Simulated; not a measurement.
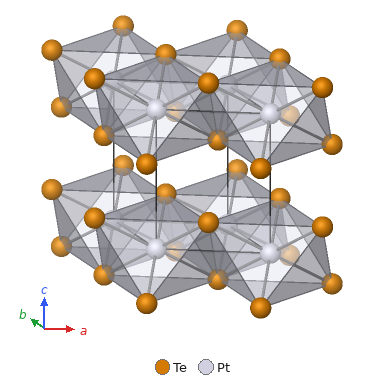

System: Te₂Pt, space group P-3m1 (No. 164). The picture shows the cell.

Structure:
```xyz
3
Lattice="4.0533 0.0000 0.0000 -2.0267 3.5103 0.0000 0.0000 0.0000 5.0910" Properties=species:S:1:pos:R:3 pbc="T T T"
Te    0.0000    2.3402    1.3596
Te    2.0267    1.1701    3.7314
Pt    0.0000    0.0000    0.0000
```

Method: energy, stress and cell of a relaxed crystal along a series of strains, atoms and what the cell freedom names relaxed within the symmetry; stress is positive in compression; plane waves with PAW datasets, Γ-centred k mesh; energies extrapolated to zero smearing. Level: PBE with D3(BJ), no spin polarisation.

```tsv
setting	value
wave cutoff	420 eV
k mesh	12×12×8
occupations	Gaussian
smearing width	0.1 eV
strain kind	isotropic
cell freedom	cell held, all vectors scaled
```

Predict the energy change and stress zz against strain. The strain takes the values −6, −4, −2, 0, 2, 4, 6 %.

The energy rises on both sides of the starting structure, which is therefore the lowest of these points. The energy change is 256 meV/atom at strain −6 % and 145 meV/atom at 6 %; the lowest computed point is at strain 0 % (0 meV/atom). The stress zz falls from 21.02 GPa at strain −6 % to −4.44 GPa at 6 %, and changes sign near 0 %. The solid is metallic at every point.

```
strain (%)  energy change (meV/atom)  stress zz (GPa)
        -6                       256            21.02
        -4                       103            11.14
        -2                        23             4.44
         0                         0             0.00
         2                        19            -2.58
         4                        70            -3.95
         6                       145            -4.44
```

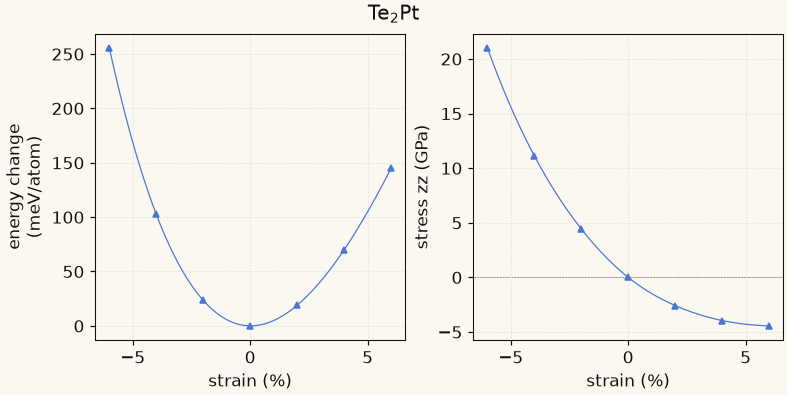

Wall time of the runs with 3 atoms in the input: PBE+D3(BJ) single point, 22 s; PBE+D3(BJ) relaxation (6 runs), 71 s to 2.3 min each. They ran on one thread (processor not recorded). The times give a sense of scale, and aren't a controlled comparison. The program was a development build.
